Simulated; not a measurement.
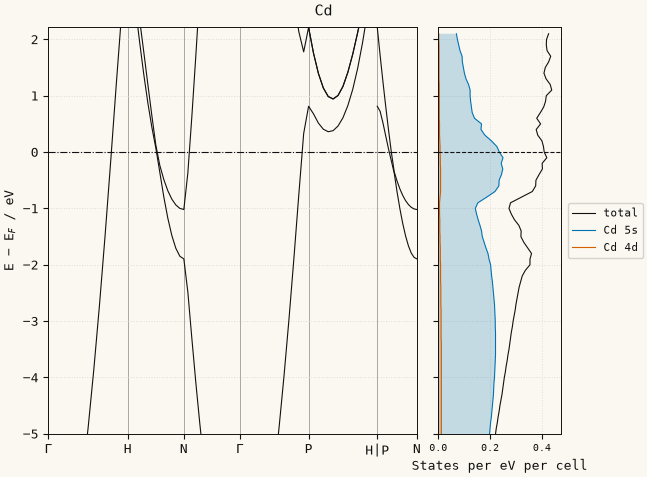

Band structure and density of states. Energies are counted from the Fermi level. The partial curves are projected on Löwdin-orthogonalised atomic shells; they sum to less than the total at higher energies, where shells without a projector contribute.

What lattice type does the k path imply?

Answer. A body-centred cubic lattice: the path Γ–H–N–Γ–P–H|P–N runs through the special points of its Brillouin zone.

This input was run:

```
crystal:
  lattice:
    - [-1.7999914989, 1.7999914989, 1.7999914989]
    - [1.7999914989, -1.7999914989, 1.7999914989]
    - [1.7999914989, 1.7999914989, -1.7999914989]
  atoms:
    - { symbol: Cd, position: [0.0, 0.0, 0.0] }
basis:
  ecutwfc: 420
kpoints:
  mp_grid: { grid: [16, 16, 16] }
  band_path:
    path:
      - [[0.0, 0.0, 0.0], [0.5, -0.5, 0.5], [0.0, 0.0, 0.5], [0.0, 0.0, 0.0], [0.25, 0.25, 0.25], [0.5, -0.5, 0.5]]
      - [[0.25, 0.25, 0.25], [0.0, 0.0, 0.5]]
    npoints: 14
hamiltonian:
  xc: pbe
scf:
  occupations: { method: gaussian, width: 0.1 }
  n_extra_bands: 6
output:
  forces: true
  stress: true
  eigenvalues: true
  populations: true
  dos: { projected: true, de: 0.02, nscf_kmesh: { grid: [24, 24, 24] } }
  bader: true
  write_density: true
  write_potential: true
  elf: true
  volumetric_format: npy
```

Command:
```bash
dft run input.yaml --threads 1 --pin off --max-ram 2560MiB --backend cpu --events-out ev --progress --plain --runs-dir out
```

Metal, semiconductor or insulator?

Answer. A metal: 2 bands cross the Fermi level along this path.

On which lines of the path do bands cross the Fermi level?

Answer. Bands cross the Fermi level on Γ–H, H–N, N–Γ, Γ–P and P–N, and not on P–H.

Run time: the PBE single point behind this took 9.3 s of wall time on one thread of Arm Neoverse V2. The host was shared with other jobs. The program was a development build.
